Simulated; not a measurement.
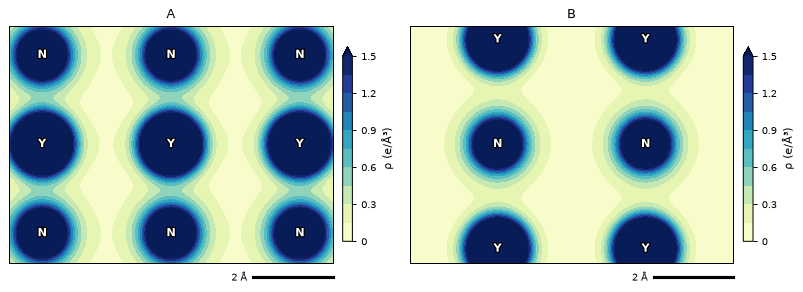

YN. The valence electron density of two cells that differ in size and shape, on the (011̄) plane of each (indices in the axes of the calculation cell), at one length scale and on one colour scale; one has 11.8 and the other 18.3 Å³ an atom.

Method: DFT PBEsol, scalar-relativistic, plane waves, PAW.

The density is the valence pseudo-density of a PAW calculation; it isn't the true density close to the nuclei.

The larger cell:

```cif
data_structure
_symmetry_space_group_name_H-M 'P 1'
_symmetry_Int_Tables_number 1
_cell_length_a 3.7244
_cell_length_b 3.7244
_cell_length_c 3.7244
_cell_angle_alpha 60.000
_cell_angle_beta 60.000
_cell_angle_gamma 60.000
_cell_volume 36.53
loop_
_atom_site_label
_atom_site_type_symbol
_atom_site_fract_x
_atom_site_fract_y
_atom_site_fract_z
_atom_site_occupancy
Y1 Y 0.00000 0.00000 0.00000 1
N1 N 0.50000 0.50000 0.50000 1
```

The smaller cell: a = 3.242 Å, b = 3.242 Å, c = 3.173 Å, α = 60.71°, β = 60.71°, γ = 58.58°.

**Which is the denser cell? Describe the effect of the change.**

Panel A is the smaller cell, by 35 % in volume. From the larger cell to the smaller, the shortest Y–N contact goes from 2.63 to 2.24 Å, and the density at its midpoint from 0.24 to 0.52 e/Å³; the pressure goes from −25 to 51 GPa; the Kohn–Sham gap goes from 0.41 eV to metallic.

Run times: of two timed runs behind this (PBEsol single point; inputs of 2 atoms), the shorter needed 2.2 s of wall time and the longer 2.9 s, on one thread of Arm Neoverse V2. Launch command: `dft run input.yaml --threads 1 --pin off --max-ram 2560MiB --backend cpu --events-out ev --progress --plain --runs-dir out`. The hosts were shared, and the program was a development build.
